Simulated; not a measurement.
Here is a crystal structure:

```cif
data_structure
_symmetry_space_group_name_H-M 'P m -3 m'
_symmetry_Int_Tables_number 221
_cell_length_a 3.5420
_cell_length_b 3.5420
_cell_length_c 3.5420
_cell_angle_alpha 90.000
_cell_angle_beta 90.000
_cell_angle_gamma 90.000
_cell_volume 44.44
loop_
_atom_site_label
_atom_site_type_symbol
_atom_site_symmetry_multiplicity
_atom_site_Wyckoff_symbol
_atom_site_fract_x
_atom_site_fract_y
_atom_site_fract_z
_atom_site_occupancy
Si1 Si 1 a 0.00000 0.00000 0.00000 1
Ni1 Ni 3 c 0.00000 0.50000 0.50000 1
```

Q: Describe what this structure looks like.

A: The structure is one of SiNi$_{3}$. Symmetry: Pm-3m (No. 221), primitive cubic lattice. Among the common structure types it is Cu₃Au (L1₂) type. Cell content 1 Si, 3 Ni; Z = 1. The coordination shell of Si holds twelve Ni in a cuboctahedral arrangement at 2.50 Å. The Ni atoms are each bonded to eight Ni and four Si in a cuboctahedral arrangement (2.50 Å to Ni, 2.50 Å to Si). The bonds build a three-dimensional framework.

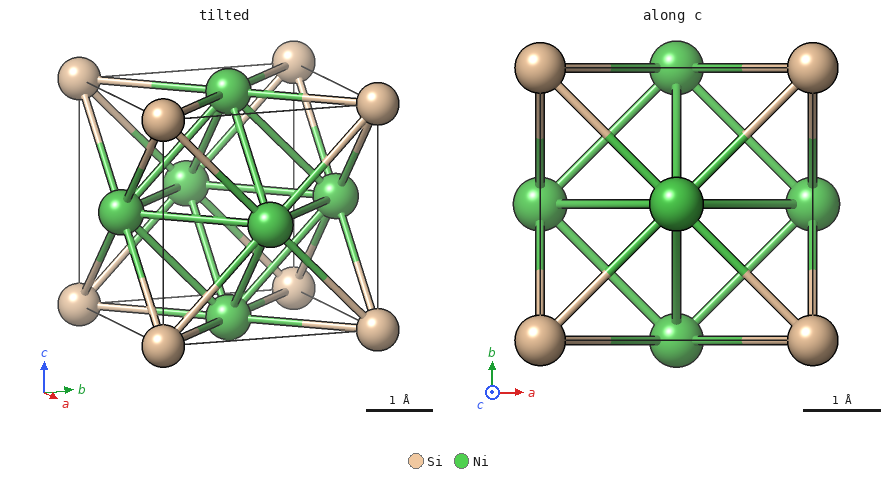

Drawn in the ball-and-stick manner and seen slightly off an axis and along the c axis. The wireframe shows the conventional unit cell. Colours: silicon light orange, nickel green.

Provenance: a structure as deposited in the Crystallography Open Database. Earlier steps of the study, as a rule a relaxation of our own, may have changed the cell and positions, so they can lie some per cent off the listed ones. It was the input of a calculation with the program.

At this level of theory the run's own cell isn't at rest (stretched, at -20 GPa), so its distances can differ from those at equilibrium, the more so the softer the solid.

A run of the calculation behind this (4 atoms in its input) took 2.8 s on 2 threads of Arm Neoverse V2, with a peak memory of 0.32 GiB. The command was `dft run input.yaml --threads 2 --pin off --max-ram 6144MiB --backend cpu --events-out ev --progress --plain --runs-dir out`. The host was shared, and the program was a development build.
